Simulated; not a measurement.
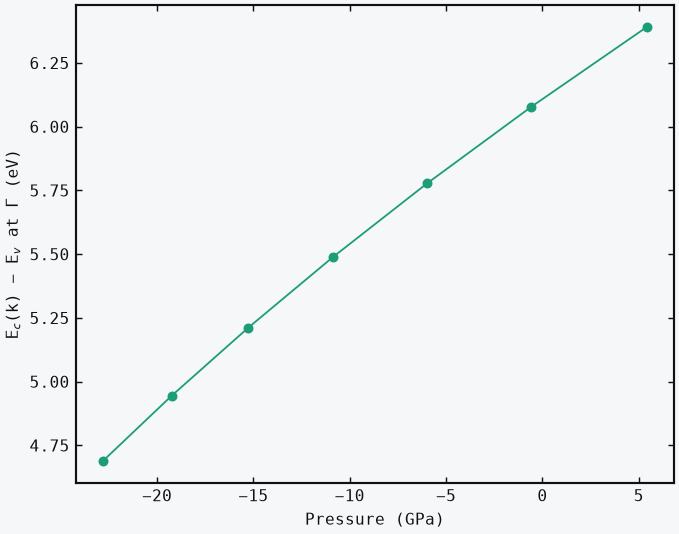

Lowest conduction level at Γ, counted from the valence-band top at Γ.

System: rocksalt AlN, space group Fm-3m (No. 225), 2 atoms in the primitive cell. The cell is scaled uniformly. LDA, all-electron LAPW, no spin polarisation, no spin-orbit coupling, 11×11×11 k mesh, Fermi-Dirac smearing of 0.05 eV.

> How does this level move from −22.8 GPa to 5.4 GPa?

Γ rises by 1.70 eV.

> What is the pressure coefficient?

A straight line through the points has a slope of +60 at Γ (meV per GPa). The points bend away from straight lines by up to 0.05 eV, so these are means over the range.

The values:
```
 pressure  Γ (eV)  volume (Å³/atom)
−22.8 GPa    4.69              8.93
−19.2 GPa    4.94              8.76
−15.3 GPa    5.21              8.59
−10.9 GPa    5.49              8.42
 −6.0 GPa    5.78              8.25
 −0.6 GPa    6.08              8.08
  5.4 GPa    6.39              7.92
```

The smallest gap on the k mesh is 3.88, 4.05, 4.22, 4.41, 4.60, 4.80 and 5.00 eV in turn; it lies up to 1.39 eV under the lowest value plotted. LDA, GGA and most meta-GGA functionals understate gaps. The usual form of AlN is wurtzite. A mesh with an odd division misses points of the zone boundary, where a smaller gap can lie.

Wall times with 2 atoms in the input: LDA single point (6 runs), 2.8 to 3.2 s each; LDA band structure, 3.7 s. They ran on one thread of Intel Xeon 6975P-C (Granite Rapids). Launch command: `dft run input.yaml --threads 1 --pin off --max-ram 3072MiB --backend cpu --events-out ev --progress --plain --runs-dir out`. Each time covers all that its run computed. The hosts were shared, and the program was a development build.
